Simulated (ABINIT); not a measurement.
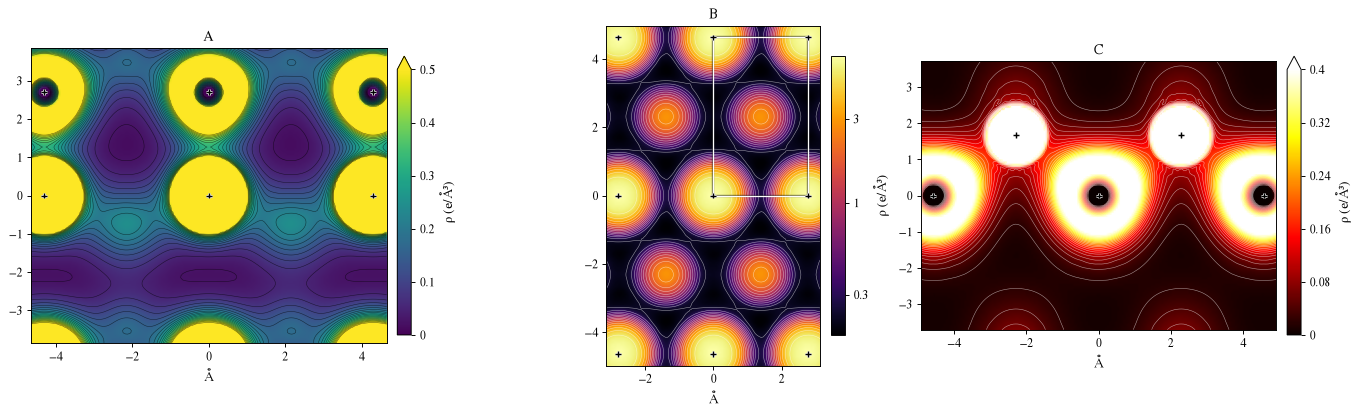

The valence charge density (pseudo) of 3 systems, each on a plane through atoms (crosses mark nuclei in the plane).

The calculation used ABINIT 10.8.3, Kohn-Sham DFT of a periodic cell, PBE, JTH PAW PBE v2.0.

System 1: CdSe, the (010) plane of the conventional cell. Space group P6₃mc; computed pressure about 3 GPa in this cell.

```
CELL_PARAMETERS angstrom
4.30000 0.00000 0.00000
-2.15000 3.72391 0.00000
0.00000 0.00000 7.02000
ATOMIC_POSITIONS crystal
Cd 0.66667 0.33333 0.50000
Cd 0.33333 0.66667 0.00000
Se 0.66667 0.33333 0.88500
Se 0.33333 0.66667 0.38500
```

System 2: MgTe, the (100) plane of the conventional cell. Space group I-4m2; a cell that goes back to a database of computed crystals (as listed there, or changed since), not necessarily the ambient phase.

```cif
data_structure
_symmetry_space_group_name_H-M 'P 1'
_symmetry_Int_Tables_number 1
_cell_length_a 4.5707
_cell_length_b 4.5707
_cell_length_c 6.7226
_cell_angle_alpha 90.000
_cell_angle_beta 90.000
_cell_angle_gamma 90.000
_cell_volume 140.45
loop_
_atom_site_label
_atom_site_type_symbol
_atom_site_fract_x
_atom_site_fract_y
_atom_site_fract_z
_atom_site_occupancy
Te1 Te 0.50000 0.00000 0.25000 1
Te2 Te 0.00000 0.50000 0.75000 1
Mg1 Mg 0.00000 0.00000 0.00000 1
Mg2 Mg 0.50000 0.50000 0.50000 1
```

System 3: Pd, the (100) plane of the conventional cell. Space group P6₃/mmc; a cell that goes back to a database of computed crystals (as listed there, or changed since), not necessarily the ambient phase.

```
Pd
1.0
     2.78367    0.00000    0.00000
    -1.39183    2.41072    0.00000
     0.00000    0.00000    4.62889
Pd
2
Direct
  0.33333 0.66667 0.25000
  0.66667 0.33333 0.75000
```

### Match each panel to its system.

Panel A is system 1, CdSe: the plane holds Cd and Se. Cd–Se (2.70 Å): ρ is about 0.34 e/Å³ halfway. Panel B is system 3, Pd: the plane holds Pd. Pd–Pd (2.78 Å): ρ is about 0.27 e/Å³ halfway. Panel C is system 2, MgTe: the plane holds Te and Mg. Mg–Te (2.84 Å): ρ at the midpoint is about 0.29 e/Å³.

Time and hardware: 3 timed runs behind this (PBE single point; inputs of 2 to 4 atoms) needed 32 s to 2.1 min of wall time each, on one thread of Arm Neoverse V1 or Arm Neoverse V2. Launch command: `abinit run.abi > log 2>&1`. The hosts were shared with other jobs, which can slow a run.
